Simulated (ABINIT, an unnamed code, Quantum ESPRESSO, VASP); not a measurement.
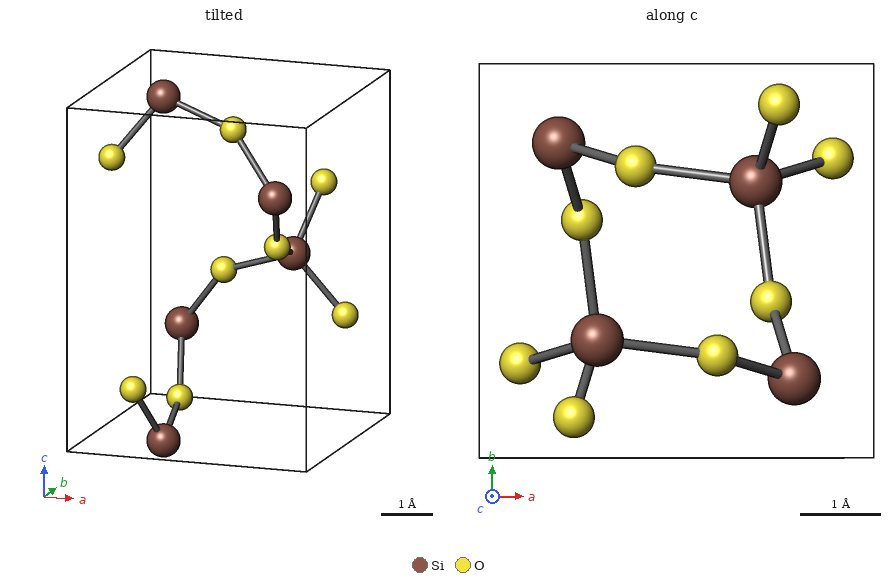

SiO2, space group P4₁2₁2 (No. 92), a = 4.982 Å, b = 4.982 Å, c = 6.963 Å, α = 90.00°, β = 90.00°, γ = 90.00°. The image is a ball-and-stick drawing of a crystal, viewed slightly off an axis and along the c axis. The outline marks the conventional unit cell. The cell is a measured structure from the Crystallography Open Database.

One fixed geometry in four programs or potential sets. Alike in all runs: functional PBE; k mesh 6 × 6 × 4 on the run's cell of 12 atoms; occupations fermi-dirac, width 0.05 eV; no spin polarisation; no spin-orbit coupling.

| program | gap (eV) | pressure (GPa) |
| --- | --- | --- |
| unnamed-code LAPW (all-electron) | ? | ? |
| Quantum ESPRESSO (SSSP 1.3 efficiency) | 5.77 | 6.7 |
| VASP (PBE potentials, release 64 Si, O) | 5.76 | 6.4 |
| ABINIT (JTH PAW PBE v2.0) | 5.75 | 4.5 |

Estimate the row of unnamed-code LAPW (all-electron).

A gap of 5.77 eV and a pressure of 6.3 GPa. The other rows span 5.75 to 5.77 eV and 4.5 to 6.7 GPa.

Gaps are the least found on the k-mesh, which can miss the band edges. Plane-wave pressures hold the error of each finite cutoff.

How long it took:

- unnamed code: 43 s of wall time on 8 threads of an Intel Xeon 6975P-C (Granite Rapids), started by `dft run input.yaml --threads 8 --pin off --max-ram 24576MiB --backend cpu --events-out ev --progress --plain --runs-dir out`.
- Quantum ESPRESSO: on 2 cores (one MPI rank each) of an Arm Neoverse V2.
- VASP: on 1 core of an Intel Xeon Platinum 8488C (Sapphire Rapids), started by `mpirun -np 1 vasp_std > vasp.out`.
- ABINIT: on 1 thread of an Arm Neoverse V1, started by `abinit run.abi > log 2>&1`.

Time is that of a single run on a host shared with other jobs, which can slow it. A time includes anything else that the run computed. The unnamed code was a development build. The version of Quantum ESPRESSO was 7.5.
